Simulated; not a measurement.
# Calculations on Bi₂S₂O

**1. Relaxation**

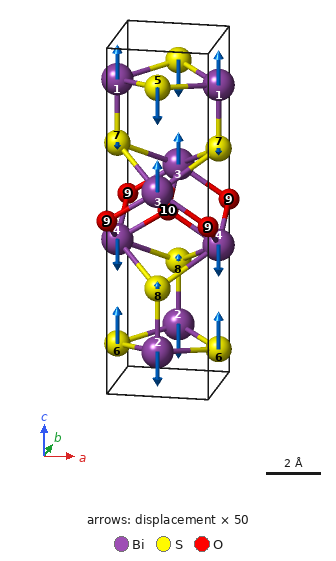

This is a relaxation of solid Bi₂S₂O (set up in P4/nmm). The starting structure is drawn; blue arrows show the displacements (the part carried along by the change of the cell is left out), magnified 50 times.

A ball-and-stick model of the cell of the calculation, seen slightly off an axis.

Case: volume × 0.94, shape and atoms relaxed.

These are results of an electronic-structure code, DFT PBEsol, scalar-relativistic, plane waves, PAW, not measurements. (plane-wave cutoff 420 eV; k-point mesh 8 × 8 × 2; occupations gaussian; smearing width 0.02 eV; no spin polarisation; cell relaxed at fixed volume; force threshold 0.01 eV/Å; at most 30 steps)

**What did the optimiser do to the structure, and how much energy did it gain?**

The largest moves relative to the cell, 0.029 Å, are those of S5 and S6. S6 goes along +c. By element the largest moves are S 0.029 Å, Bi 0.027 Å. O stays in place. The drawn cell changes at constant volume: a = b 3.871 → 3.888 Å (+0.4 %), c 13.459 → 13.339 Å (−0.9 %). Near-neighbour distances that change, for instance: Bi1–S6 3.174 → 3.148 Å, Bi3–O10 2.303 → 2.318 Å, Bi1–S7 2.473 → 2.483 Å, Bi1–S5 2.755 → 2.761 Å. Bond angles that change, for instance: S6–Bi2–S6 166.8° → 169.3°, Bi2–S6–Bi2 166.8° → 169.3°. The space group stays P4/nmm (No. 129). Over 4 accepted moves (5 points after the start) the energy falls by 17.3 meV per cell of the calculation. The largest force component goes from 0.37 to 0.0093 eV/Å. The pressure goes from 5.49 to 4.57 GPa. The SCF was repeated once at an unchanged geometry on a basis and grid sized afresh for the cell, which shifted the energy by 0.1 meV per cell of the calculation at most. The run took 63 s on 2 threads of Arm Neoverse V2 (shared host), peak memory 0.65 GiB.

**2. Relaxation**

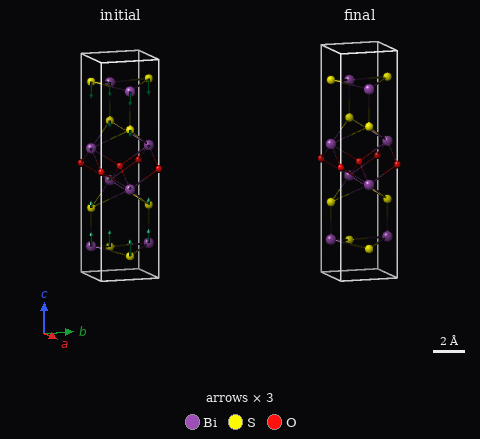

The structure of crystalline Bi₂S₂O (set up in P4/nmm) before (left) and after (right) a relaxation, at one scale. The green arrows give the displacements (the part carried along by the change of the cell is left out), magnified 3 times.

A ball-and-stick model of the cell of the calculation, seen slightly off an axis.

Case: volume × 1.10, shape and atoms relaxed.

These are results of an electronic-structure code, DFT PBEsol, scalar-relativistic, plane waves, PAW, not measurements. (plane-wave cutoff 420 eV; k-point mesh 8 × 8 × 2; occupations gaussian; smearing width 0.02 eV; no spin polarisation; cell relaxed at fixed volume; force threshold 0.01 eV/Å; at most 30 steps)

Describe what moved and what it gained.

The energy falls by 10.4 meV per atom in 6 accepted moves (7 points after the start). Largest force component: 0.38 eV/Å at the start, 0.0028 eV/Å at the end. The pressure goes from −5.62 to −1.39 GPa. At 1 point the geometry stayed and the basis and grid were re-selected for the new cell (energy shift of 0.3 meV per atom at most each time). The largest moves relative to the cell, 0.41 Å, are those of S atoms. Largest moves by element: S 0.41 Å, Bi 0.35 Å. O stays in place. The drawn cell changes at constant volume: a = b 4.021 → 3.943 Å (−2.0 %), c 14.594 → 15.180 Å (+4.0 %). Near-neighbour distances that change, for instance: Bi–S 3.180 → 3.099 Å, Bi–S 2.881 → 2.820 Å, Bi–S 2.564 → 2.505 Å, Bi–O 2.380 → 2.341 Å. The space group stays P4/nmm (No. 129). The run took 97 s on 2 threads of Arm Neoverse V2, with other jobs on the host, peak memory 0.7 GiB.

Limits of the set-up: without a dispersion correction the spacing of layers or molecules that only dispersion holds together is unreliable.

**3. A change**

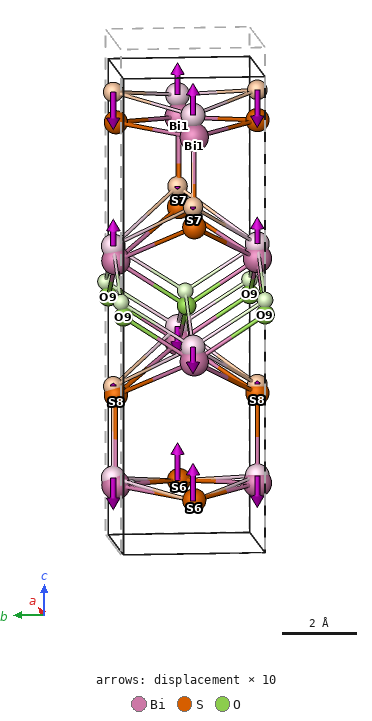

Solid Bi₂S₂O (set up in P4/nmm), drawn pale, and a changed version of it, drawn solid. The purple arrows show how the atoms are displaced (without the part that the change of the cell carries along), magnified 10 times. Style: ball-and-stick. Shown: the cell of the calculation, from a free direction.

Computed with DFT PBEsol, scalar-relativistic, plane waves, PAW. (plane-wave cutoff 420 eV; k-point mesh 8 × 8 × 2; occupations gaussian; smearing width 0.02 eV; no spin polarisation)

What was done to the structure, and with what result?

The volume is changed by −9.0 %. The cell's shape and the atoms are relaxed at that volume. It costs 41.2 meV per atom. The pressure goes from 0.0 to 7.4 GPa. Cell: a = b 3.934 → 3.866 Å (−1.7 %), c 13.864 → 13.060 Å (−5.8 %). Volume −9.0 %. The largest moves relative to the cell, 0.11 Å, are those of S atoms. By element the largest moves are S 0.11 Å, Bi 0.09 Å. O stays in place. Among the bonded contacts that change: Bi–S 3.276 → 3.103 Å, Bi–S 3.083 → 2.972 Å, Bi–S 2.808 → 2.739 Å, Bi–S 2.513 → 2.467 Å. The space group stays P4/nmm (No. 129).
